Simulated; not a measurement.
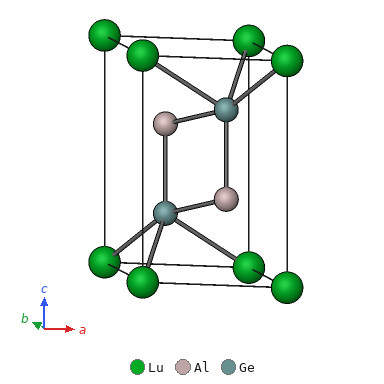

We look at a ball-and-stick model of the crystal slightly off an axis. Lines trace the edges of the simulation cell.

Input used:
```yaml
crystal:
  lattice:
    - [4.2235150878, 0.0, 0.0]
    - [-2.1117575439, 3.6576713593, 0.0]
    - [0.0, 0.0, 6.4652000088]
  atoms:
    - { symbol: Lu, position: [0.0, 0.0, 0.0] }
    - { symbol: Al, position: [0.3333333333, 0.6666666667, 0.6475630584] }
    - { symbol: Al, position: [0.6666666667, 0.3333333333, 0.3524369416] }
    - { symbol: Ge, position: [0.3333333333, 0.6666666667, 0.2529162793] }
    - { symbol: Ge, position: [0.6666666667, 0.3333333333, 0.7470837207] }
basis:
  ecutwfc: 500
  ecutrho_ratio: 4
kpoints:
  mp_grid: { grid: [8, 8, 6] }
  band_path:
    path:
      - [[0.0, 0.0, 0.0], [0.5, 0.0, 0.0], [0.33333333, 0.33333333, 0.0], [0.0, 0.0, 0.0], [0.0, 0.0, 0.5], [0.5, 0.0, 0.5], [0.33333333, 0.33333333, 0.5], [0.0, 0.0, 0.5]]
      - [[0.5, 0.0, 0.5], [0.5, 0.0, 0.0]]
      - [[0.33333333, 0.33333333, 0.5], [0.33333333, 0.33333333, 0.0]]
    npoints: 14
hamiltonian:
  xc: r2scan
scf:
  occupations: { method: gaussian, width: 0.05 }
  n_extra_bands: 21
output:
  forces: true
  stress: true
  eigenvalues: true
  populations: true
  hubbard: { sites: [{ species: Lu, l: f }] }
  dos: { projected: true, de: 0.02, nscf_kmesh: { grid: [12, 12, 9] } }
  bader: true
  write_density: true
  write_potential: true
  elf: true
  volumetric_format: npy
```
Run as:
```sh
dft run input.yaml --threads 4 --pin off --max-ram 8192MiB --backend cpu --events-out ev --progress --plain --runs-dir out
```

Electronic-structure method: DFT r2SCAN, scalar-relativistic, plane waves, PAW. Parameters: plane-wave cutoff 500 eV, k-grid 8×8×6, Gaussian smearing of 0.05 eV, no spin polarisation.

### What are the atomic charges by Bader's partition?

Lu +1.60 e; Al +1.73 e; Ge -2.53 e.

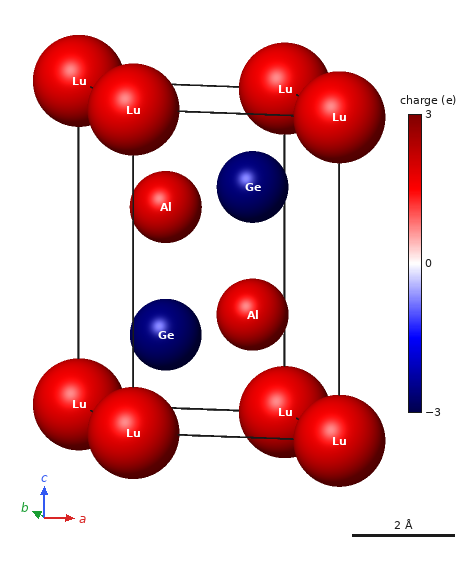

The atoms coloured by those charges.

The model was built from a structure as deposited in the Crystallography Open Database. Earlier steps of the study may have refined or changed the cell and positions. It was the input of a calculation with the program.

The r2SCAN single point behind this (5 atoms in its input) took 31 s of wall time on 4 threads of Intel Xeon Platinum 8488C (Sapphire Rapids), with a peak memory of 1 GiB. The host was shared with other jobs. The program was a development build.
